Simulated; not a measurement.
System: TaS₂, space group P6_3/mmc (No. 194).

Structure:
```yaml
crystal:
  lattice:
    - [3.34024, 0.00000, 0.00000]
    - [-1.67012, 2.89273, 0.00000]
    - [0.00000, 0.00000, 13.94620]
  atoms:
    - { symbol: Ta, position: [0.00000, 0.00000, 0.25000] }
    - { symbol: Ta, position: [0.00000, 0.00000, 0.75000] }
    - { symbol: S, position: [0.33333, 0.66667, 0.13790] }
    - { symbol: S, position: [0.66667, 0.33333, 0.63790] }
    - { symbol: S, position: [0.66667, 0.33333, 0.86210] }
    - { symbol: S, position: [0.33333, 0.66667, 0.36210] }
```

How it was computed, with an electronic-structure code: volume, enthalpy and cell of a crystal along a series of hydrostatic pressures at zero temperature, keeping its symmetry; changes are against the given cell; the k mesh follows the cell and the gap; plane waves with PAW datasets, Γ-centred k mesh. Level: PBE, no spin polarisation.

| setting | value |
| --- | --- |
| wave cutoff | 420 eV |
| occupations | Gaussian |
| k mesh at zero pressure | 12×12×4 |
| smearing width at zero pressure | 0.1 eV |

The change of b equals the change of a.

Predict the volume change and change of a against applied pressure. The applied pressure takes the values 0, 3, 8, 15, 30, 60 GPa.

The volume change falls from 0.00 % at applied pressure 0 GPa to −42.61 % at 60 GPa. The change of a falls from 0.00 % at applied pressure 0 GPa to −10.42 % at 60 GPa. The solid is metallic at every point.

```
applied pressure (GPa)  volume change (%)  change of a (%)
                     0               0.00             0.00
                     3             -15.83            -0.96
                     8             -22.66            -2.22
                    15             -27.87            -3.75
                    30             -34.78            -6.56
                    60             -42.61           -10.42
```

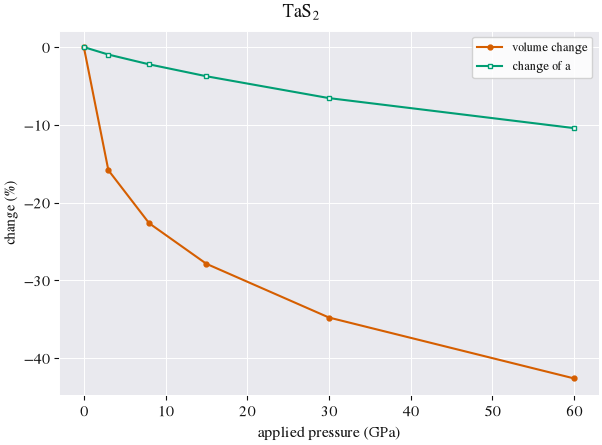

Limits of the calculation: weakly bound, no dispersion correction.

Cost: 6 timed runs behind this (inputs of 6 atoms) took 37 s to 2.8 min of wall time each (median 1.9 min), on one thread of AMD EPYC 7R43 (Zen 3) or Arm Neoverse N1. Among them: PBE cell relaxation, 37 s. Launch command: `dft run input.yaml --threads 1 --pin off --max-ram 2560MiB --backend cpu --events-out ev --progress --plain --runs-dir out`. The hosts were shared with other jobs. The program was a development build.
